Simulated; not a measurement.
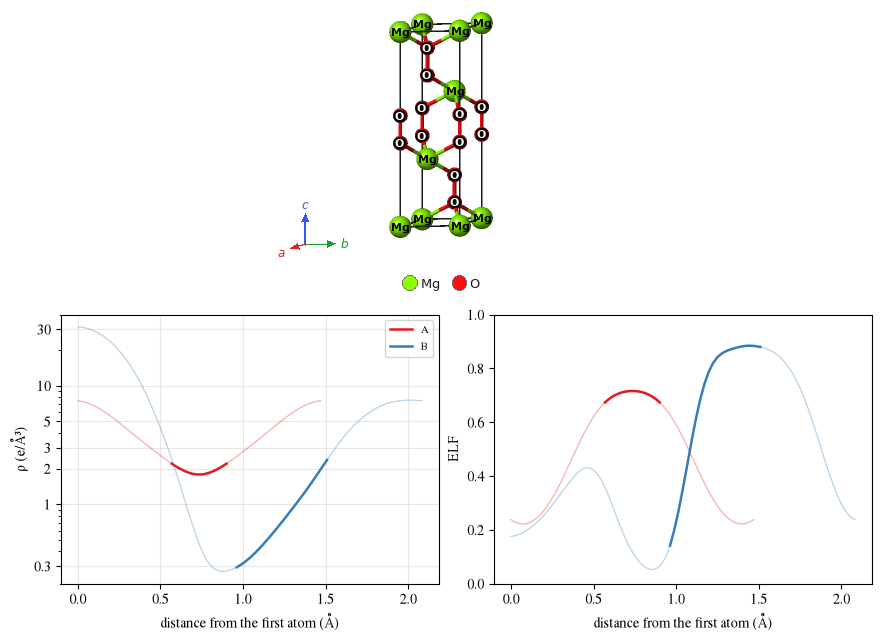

MgO2. Valence pseudo-density and ELF along straight lines between neighbouring atoms. Thin, pale parts lie inside the atomic spheres. The structure is drawn too.

Space group R-3m; a cell that goes back to a database of computed crystals (as listed there, or changed since), not necessarily the ambient phase.

These are results of DFT PBEsol, scalar-relativistic, plane waves, PAW, not measurements.

The density is the valence pseudo-density of a PAW calculation; it isn't the true density close to the nuclei.

```xyz
9
Lattice="3.1676 0.0000 0.0000 -1.5838 2.7433 0.0000 0.0000 0.0000 10.3721" Properties=species:S:1:pos:R:3 pbc="T T T"
Mg    0.0000    0.0000    0.0000
Mg    1.5838    0.9144    3.4573
Mg    0.0000    1.8289    6.9148
O     0.0000    1.8289    0.9938
O     0.0000    0.0000    4.4511
O     1.5838    0.9144    7.9085
O     0.0000    1.8289    2.4636
O     0.0000    0.0000    5.9210
O     1.5838    0.9144    9.3784
```

> Which curve belongs to which contact (Mg–O and O–O)? The first atom named is at distance zero.

Curve A: O–O (1.47 Å): the density is about 1.8 e/Å³ at the midpoint; the ELF peaks at about 0.70 between the atoms. Curve B: Mg–O (2.08 Å): ρ at the midpoint is about 0.35 e/Å³; the ELF peaks at about 0.90 in the valence shell of O, 0.6 Å from its nucleus, and is about 0.35 at the midpoint: a largely ionic contact.

Time and hardware: a run of the PBEsol single point behind this (3 atoms in its input) took 37 s on one thread of Arm Neoverse V2, with a peak memory of 0.41 GiB. The command was `dft run input.yaml --threads 1 --pin off --max-ram 2560MiB --backend cpu --events-out ev --progress --plain --runs-dir out`. The host was shared, so the time is rough. The program was a development build.
